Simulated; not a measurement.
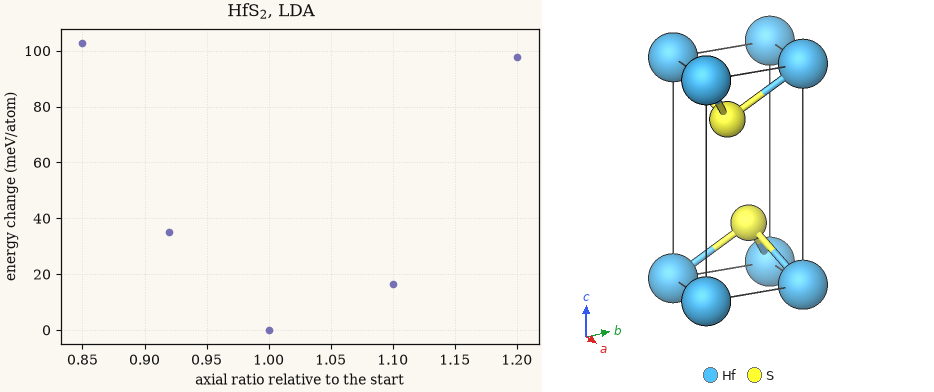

The plot gives the computed energy change against relative axial ratio for HfS₂, space group P-3m1 (No. 164). The cell is drawn beside the plot.

Starting cell:
```yaml
crystal:
  lattice:
    - [3.63966, 0.00000, 0.00000]
    - [-1.81983, 3.15204, 0.00000]
    - [0.00000, 0.00000, 6.05556]
  atoms:
    - { symbol: Hf, position: [0.00000, 0.00000, 0.00000] }
    - { symbol: S, position: [0.66667, 0.33333, 0.76395] }
    - { symbol: S, position: [0.33333, 0.66667, 0.23605] }
```

Computed with an electronic-structure code: deformation of a crystal at fixed volume, lengths along the axis scaled against those across it, fractional coordinates fixed, by plane-wave density functional theory with PAW datasets, free energies less that of the undisturbed cell, pressure positive in compression; scalar-relativistic. Level: LDA, no spin polarisation.

- wave cutoff: 420 eV
- k mesh: 9×9×6
- occupations: Gaussian
- smearing width: 0.05 eV
- k shift: (0, 0, 0) (mesh steps)
- start: as given
- path: axial
- axis direction: (0, 0, 1) (Cartesian unit vector)

From this curve and the settings, what does the calculation give for the pressure and gap on the k mesh at the same points?

The pressure rises from −6.071 GPa at relative axial ratio 0.85 to −2.737 GPa at 1.20. The gap on the k mesh is zero at relative axial ratio 1.20 and open elsewhere, at most 1.083 eV at 0.92.

```tsv
axial ratio relative to the start	pressure (GPa)	gap on the k mesh (eV)
0.85	-6.071	0.983
0.92	-4.927	1.083
1.00	-3.934	1.045
1.10	-3.098	0.536
1.20	-2.737	0.000
```

Note: gap closes along the scan on a mesh chosen for the insulator; odd k mesh can miss points on the zone edge; reference crystal is not relaxed; the atomic fractions, and in a volume scan the shape, are frozen while scaling, which makes layered, chain and framework solids too stiff.

Timing: 5 of the runs behind this (LDA single point; inputs of 3 atoms) took 8.3 to 10 s of wall time each (median 8.8 s), on one thread (processor not recorded). The program was a development build.
